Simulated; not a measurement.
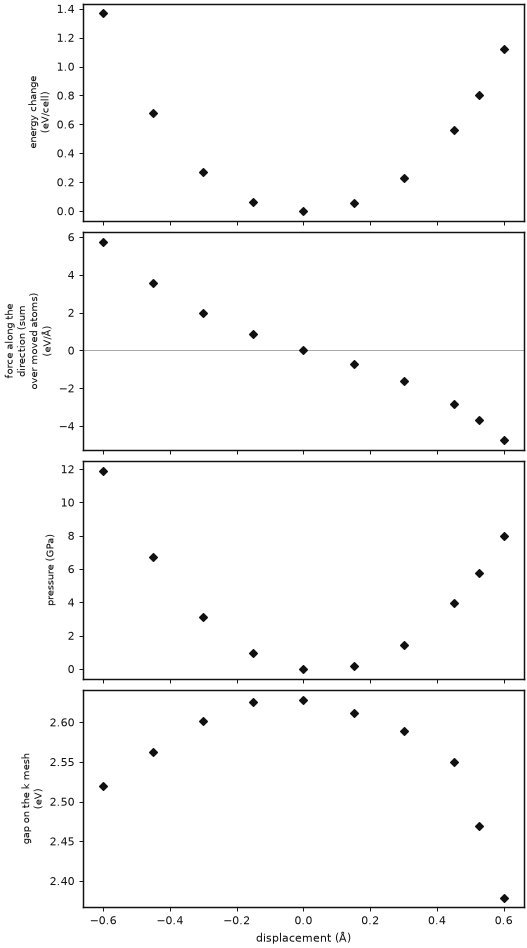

The picture above shows the energy change, force along the direction (sum over moved atoms), pressure and gap on the k mesh against displacement for BaTiO₃, space group R3m (No. 160).

Cell as given: a = 4.060 Å, b = 4.060 Å, c = 4.060 Å, α = 89.70°, β = 89.70°, γ = 89.70°; 5 atoms.

How it was computed, with an electronic-structure code: one atom of a crystal moved along a line, all else fixed, by plane-wave density functional theory with PAW datasets, free energies less that of the undisturbed cell, pressure positive in compression; scalar-relativistic. Level: PBE, no spin polarisation.

- wave cutoff: 420 eV
- k mesh: 6×6×6
- occupations: Gaussian
- smearing width: 0.05 eV
- k shift: (0, 0, 0) (mesh steps)
- start: relaxed
- moved atom: 1
- direction: (0, 0, −1) (Cartesian unit vector)

Tabulate the plotted points.

```csv
displacement (Å),energy change (eV/cell),force along the direction (sum over moved atoms) (eV/Å),pressure (GPa),gap on the k mesh (eV)
-0.600,1.37,5.7,11.9,2.520
-0.450,0.68,3.6,6.7,2.562
-0.300,0.27,2.0,3.1,2.602
-0.150,0.06,0.8,1.0,2.626
0.000,0.00,0.0,0.0,2.628
0.150,0.06,-0.7,0.2,2.611
0.300,0.23,-1.6,1.4,2.589
0.450,0.56,-2.9,3.9,2.550
0.525,0.80,-3.7,5.7,2.469
0.600,1.12,-4.7,8.0,2.379
```

Time and hardware: 10 of the runs behind this (PBE single point; inputs of 5 atoms) took 4.5 to 6.5 s of wall time each (median 4.8 s), on one thread of Arm Neoverse V2. Launch command: `dft run input.yaml --threads 1 --pin off --max-ram 2560MiB --backend cpu --events-out ev --progress --plain --runs-dir out`. The hosts were shared with other jobs. The program was a development build.
